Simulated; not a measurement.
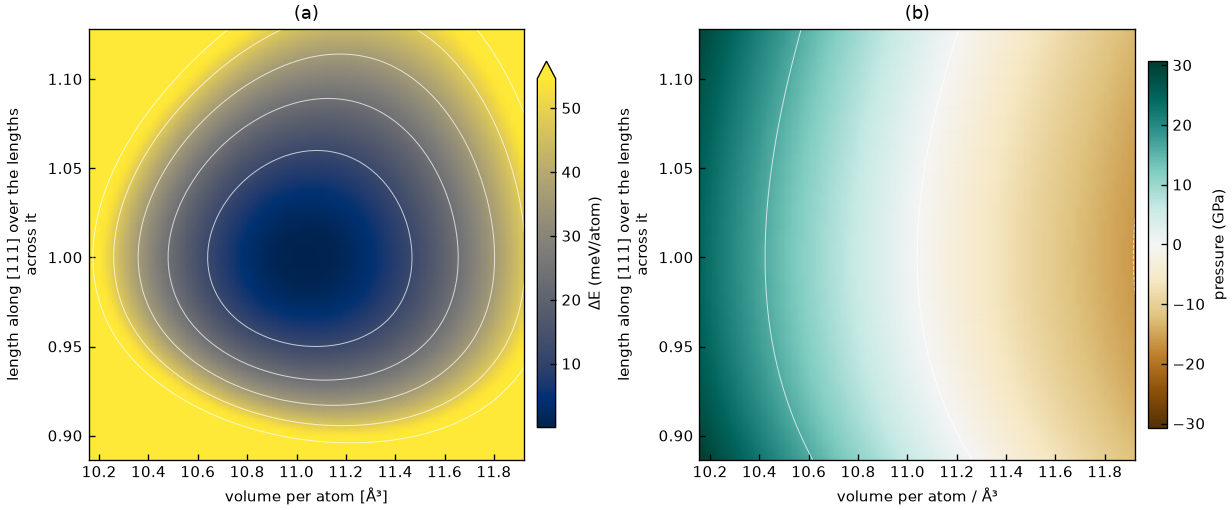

HfO2 (Fm-3m, No. 225; 3 atoms in the cell). The energy is mapped over volume and the cell's shape. First axis: volume per atom. Second axis: length along [111] over the lengths across it, relative to the cubic cell. Nothing is relaxed (fractional coordinates fixed). The scan uses a 7 × 7 grid. Points are written as (first, second). All energies are given in meV/atom relative to the lowest grid point. Theory: DFT PBE, scalar-relativistic, plane waves, PAW. Settings: cutoff 520 eV, k-mesh 8×8×8, gaussian smearing 0.05 eV, no spin polarisation.

Panel (a) is the energy and panel (b) the computed pressure on the same grid.

In the figure: a smooth colour map with a few white contour lines, one colour for all values above the top of the scale. Between grid points the surface is interpolated.

How does the pressure vary over the map, and what is it at the lowest grid point?

Answer. It runs from −16.1 GPa at (11.923 Å³, 1.000) to 30.7 GPa at (10.157 Å³, 0.886). At the lowest grid point, (11.040 Å³, 1.000), it is 0.0 GPa. The pressure is minus the slope of the energy with volume, so it vanishes at the true minimum, which need not be a grid point.

PAW datasets: the set soft_1.

The run behind this (3 atoms in its input) took 6.2 min of wall time on one thread of Arm Neoverse N1. Command: `dft run input.yaml --threads 1 --pin off --max-ram 2048MiB --backend cpu --events-out ev --progress --plain --runs-dir out`. The host was shared, so the time is rough. The program was a development build.
